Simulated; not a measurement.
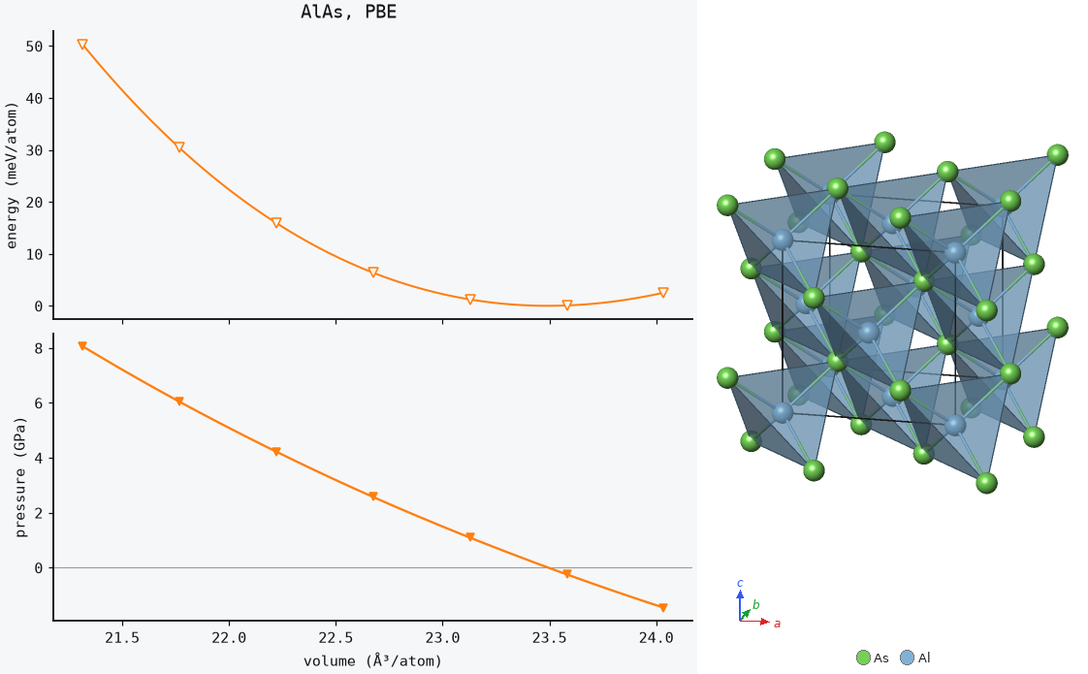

The plot gives the computed energy and pressure against volume for AlAs, space group F-43m (No. 216). The conventional cell is drawn beside the plot.

The given structure:
```cif
data_structure
_symmetry_space_group_name_H-M 'P 1'
_symmetry_Int_Tables_number 1
_cell_length_a 4.0028
_cell_length_b 4.0028
_cell_length_c 4.0028
_cell_angle_alpha 60.000
_cell_angle_beta 60.000
_cell_angle_gamma 60.000
_cell_volume 45.35
loop_
_atom_site_label
_atom_site_type_symbol
_atom_site_fract_x
_atom_site_fract_y
_atom_site_fract_z
_atom_site_occupancy
As1 As 0.75000 0.75000 0.75000 1
Al1 Al 0.00000 0.00000 0.00000 1
```

Calculation: plane-wave DFT, no spin polarisation; energies at scaled volumes of the given cell, shape and fractions fixed, counted from the fit's minimum, third-order Birch-Murnaghan fit. Level: PBE.

| setting | value |
| --- | --- |
| k mesh | 8×8×8 |
| occupations | Fermi–Dirac |
| smearing width | 0.05 eV |
| potentials | PseudoDojo standard |
| wave cutoff | 1143 eV |
| density cutoff | 4572 eV |

### Give the fitted equation-of-state parameters.

A third-order Birch–Murnaghan fit gives V0 = 23.49 Å³/atom, B0 = 67.3 GPa and B′ = 4.2.

### Read off the course of the pressure.

It falls from 8.06 GPa at volume 21.31 Å³/atom to −1.46 GPa at 24.04 Å³/atom, and changes sign near 23.50 Å³/atom.

Timing: the PBE equation of state behind this (2 atoms in its input) took 9.7 s on 2 threads of Intel Xeon Platinum 8581C (Emerald Rapids). The host was shared, so the time is rough. The program was a development build.
